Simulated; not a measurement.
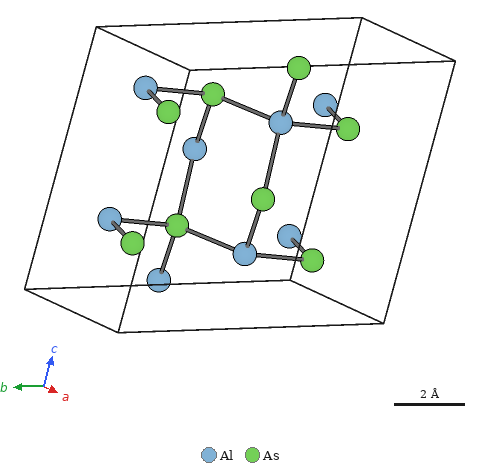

Starting frame of a dynamics run of a 16-atom cell of AlAs (set up in P6_3mc). The picture is a ball-and-stick view of the simulation cell, seen from a free direction. Bonds to atoms that aren't drawn are left out.

Method: DFT PBEsol, scalar-relativistic, plane waves, PAW.

Input
```yaml
crystal:
  lattice:
    - [-4.0289007454, 0.0, 6.6213678921]
    - [-4.0289007454, 0.0, -6.6213678921]
    - [4.0289007454, -6.9782607896, 0.0]
  atoms:
    - { symbol: Al, position: [0.3336748333, 0.3329918333, 0.1666666667] }
    - { symbol: Al, position: [0.3336748333, 0.3329918333, 0.6666666667] }
    - { symbol: Al, position: [0.8336748333, 0.8329918333, 0.1666666667] }
    - { symbol: Al, position: [0.8336748333, 0.8329918333, 0.6666666667] }
    - { symbol: Al, position: [0.4170081667, 0.9163251667, 0.3333333333] }
    - { symbol: Al, position: [0.4170081667, 0.9163251667, 0.8333333333] }
    - { symbol: Al, position: [0.9170081667, 0.4163251667, 0.3333333333] }
    - { symbol: Al, position: [0.9170081667, 0.4163251667, 0.8333333333] }
    - { symbol: As, position: [0.5209918333, 0.1456748333, 0.1666666667] }
    - { symbol: As, position: [0.5209918333, 0.1456748333, 0.6666666667] }
    - { symbol: As, position: [0.0209918333, 0.6456748333, 0.1666666667] }
    - { symbol: As, position: [0.0209918333, 0.6456748333, 0.6666666667] }
    - { symbol: As, position: [0.6043251667, 0.7290081667, 0.3333333333] }
    - { symbol: As, position: [0.6043251667, 0.7290081667, 0.8333333333] }
    - { symbol: As, position: [0.1043251667, 0.2290081667, 0.3333333333] }
    - { symbol: As, position: [0.1043251667, 0.2290081667, 0.8333333333] }
basis:
  ecutwfc: 420
kpoints:
  mp_grid: { grid: [2, 2, 2], shift: [0.5, 0.5, 0.5] }
hamiltonian:
  xc: pbesol
scf:
  occupations: { method: fermi_dirac, width: 0.0689 }
  lower_state_search: "off"
  convergence: { dr2_threshold: 1.0e-07 }
output:
  forces: true
  stress: true
md:
  timestep: 3.0
  n_steps: 37
  ensemble: npt_langevin
  temperature: 800.0
  initial_velocities: maxwell_boltzmann
  seed: 57249
  friction: 0.05
  pressure: 2.0
```

Command:
```bash
dft run input.yaml --threads 4 --pin off --max-ram 5120MiB --backend cpu --events-out ev --progress --plain --runs-dir out
```

Q: Predict how the run goes.

A: Over the second half the temperature averages 793 K (spread ±97 K). The potential energy still changes at the end, so equilibrium isn't shown. The potential energy in the second half lies on average 65.0 meV per atom above the first frame. The mean pressure there is 0.0 GPa. The volume ends −1.5 % from the start. In the second half of the run the atoms are, in the root-mean-square, this far from where they began (common drift taken out): Al 0.21 Å, As 0.17 Å. The run lasts only 111 fs, too short to tell vibration from diffusion. The conserved quantity stays between −0.31 and 0.2 meV per atom of its start. A straight-line fit has a slope that amounts to −0.25 meV per atom over 111 fs (0.3 % of the mean kinetic energy), and the ripple about it is 0.5 % of the kinetic energy's fluctuation. With a drift under 2 % and a ripple under 7 %, the integration is accurate.

Along the run (each row but the first and the last is the mean over the interval that it begins):

| time (fs) | potential energy (meV/atom) | T (K) | p (GPa) |
| --- | --- | --- | --- |
| 0.0 | 0.0 | 750 | -1.0 |
| 12.0 | 31.5 | 569 | -0.5 |
| 24.0 | 47.3 | 501 | -0.3 |
| 36.0 | 53.1 | 809 | 0.2 |
| 48.0 | 57.9 | 918 | 0.6 |
| 60.0 | 50.8 | 787 | 0.3 |
| 72.0 | 54.4 | 812 | -0.1 |
| 84.0 | 81.2 | 726 | -0.2 |
| 96.0 | 74.3 | 781 | -0.1 |
| 108.0 | 65.5 | 781 | 0.0 |

The paths of the atoms, magnified 2 times:

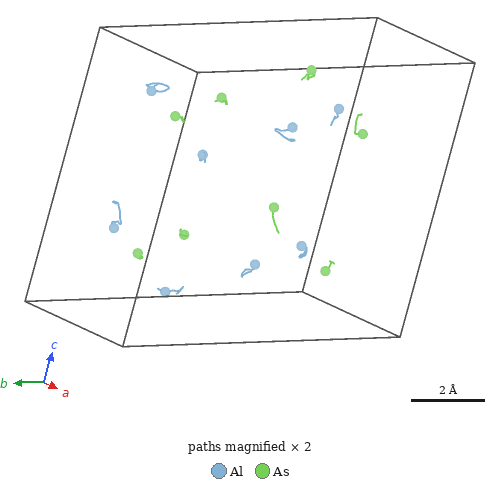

The run took roughly 10 core-minutes on a shared host.
